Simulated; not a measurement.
## AlNi: geometry relaxation (part 3 of 3)

AlNi (slab, 16 atoms in the cell); DFT RPBE, scalar-relativistic, plane waves, PAW, no spin polarisation; cutoff 420 eV, 5×7×1 k-mesh, Gaussian smearing of 0.1 eV. The structure derives from an entry of the Crystallography Open Database. The input holds or restrains some coordinates.

Geometry of the input (Å; fractional positions):
```
5.8328  0.0000  0.0000
0.0000  4.1244  0.0000
0.0000  0.0000  23.1866
Al 0.0000  0.5000  0.3666
Al 0.5000  0.5000  0.3666
Ni 0.2500  0.0000  0.3666
Ni 0.7500  0.0000  0.3666
Al 0.0000  0.0000  0.4555
Al 0.5000  0.0000  0.4555
Ni 0.2500  0.5000  0.4555
Ni 0.7500  0.5000  0.4555
Al 0.0000  0.5000  0.5445
Al 0.5000  0.5000  0.5445
Ni 0.2500  0.0000  0.5445
Ni 0.7500  0.0000  0.5445
Al 0.0000  0.0000  0.6334
Al 0.5000  0.0000  0.6334
Ni 0.2500  0.5000  0.6334
Ni 0.7500  0.5000  0.6334
```

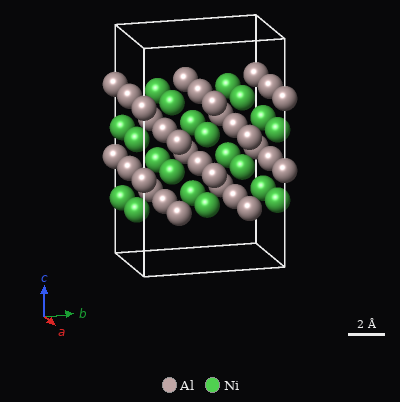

*The geometry at step 4 of the log (spheres-only view of the 1 × 2 repeat of the cell, with the vacuum cut short, seen slightly off an axis).*

Summary:

- outcome: converged under the restraints of the input
- electrons treated: 168
- free energy: −51087.2204 eV
- work function, top face: 4.62 eV
- work function, bottom face: 4.72 eV
- Fermi energy: 1.818 eV
- gap on the k-point mesh: none (metallic)
- final volume: 557.79 Å³
- work function (upper face): 4.62 eV
- largest force (length of the vector) at the end, held atoms and coordinates included: 0.568 eV/Å
- hardware: 2 threads of Arm Neoverse V1, 24 GiB of memory available, shared host
- wall time: 4.3 min (CPU time 8.4 min)
- peak memory: 1.2 GiB

Warnings of the run: the exchange-correlation potential is rough where the density is thin. The run has no spin polarisation, so a magnetic state may lie lower.
